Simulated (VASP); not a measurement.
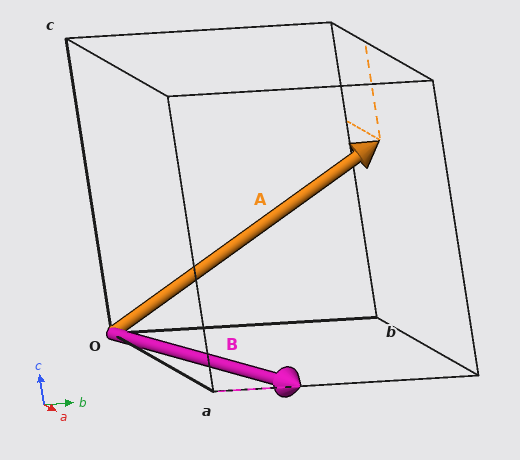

Crystal: Nb₂O₅, the geometry relaxed with VASP, VASP Kohn-Sham DFT of a periodic cell, PBE with D3, VASP PAW PBE potentials, recommended. Each arrow starts at a corner of the unit cell and ends on its surface; where a tip isn't a corner, dashed lines run from it parallel to the axes. Geometry calculated from the standardised cell; symmetry tolerance 0.002 Å.

a = 6.093 Å, b = 5.166 Å, c = 5.762 Å, α = 90.00°, β = 118.36°, γ = 90.00°.

Give [uvw] of each arrow.

Answer. Arrow A runs from (0, 0, 0) to (1/3, 1, 2/3), so [1 3 2]; Arrow B runs from (0, 0, 0) to (1, 1/3, 0), so [3 1 0].

How long is the vector ua + vb + wc in each case, and what angles do the directions make?

Answer. A 18.531 Å; B 18.996 Å. A–B: 75.0°.

In C2, No. 5, how many directions are equivalent to A (Laue class 2/m, both senses counted)?

Answer. 4.

Run time: the PBE+D3 cell relaxation behind this (7 atoms in its input) took 32 min (wall time) on one MPI rank of Intel Xeon Platinum 8488C (Sapphire Rapids). The command was `mpirun -np 1 vasp_std > vasp.out`. The host was shared, so the time is rough.
